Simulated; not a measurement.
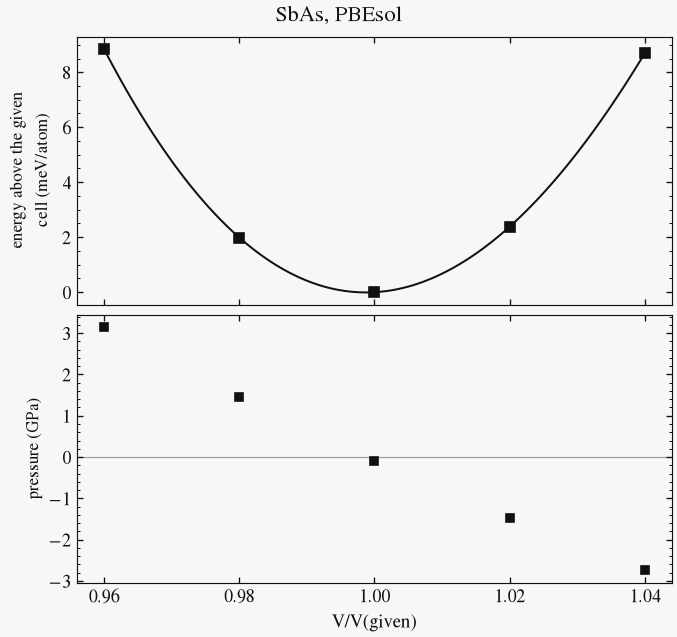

Plotted: energy above the given cell and pressure against V/V(given) for SbAs, space group R-3m (No. 166).

Cell as given: a = 4.093 Å, b = 4.093 Å, c = 4.093 Å, α = 59.51°, β = 59.51°, γ = 59.51°; 2 atoms.

Method: plane-wave density functional theory, PAW datasets, Gaussian smearing 0.05 eV: equation of state, the given cell scaled in volume with shape and atoms relaxed at each volume (as far as symmetry leaves them free); third-order Birch-Murnaghan fit. Level: PBEsol, no spin polarisation.

```
     setting     value
     PAW set    soft_2
 wave cutoff    420 eV
      k mesh  10×10×10
symmetry use  detected
```

V(given) is 23.98 Å³/atom.

Tabulate the plotted points.

| V/V(given) | energy above the given cell (meV/atom) | pressure (GPa) |
| --- | --- | --- |
| 0.96 | 8.85 | 3.154 |
| 0.98 | 1.99 | 1.462 |
| 1.00 | 0.00 | −0.085 |
| 1.02 | 2.39 | −1.482 |
| 1.04 | 8.71 | −2.746 |

Caveats: a displaced or strained cell of this compound lies below its relaxed cell; a lower electronic state was seen at or near this cell.

Wall times with 2 atoms in the input, where recorded: PBEsol fixed-volume relaxation (4 runs), 6.1 to 6.5 s each; PBEsol single point, 8 s. They ran on 4 threads (processor not recorded). Each time covers all that its run computed. The program was a development build.
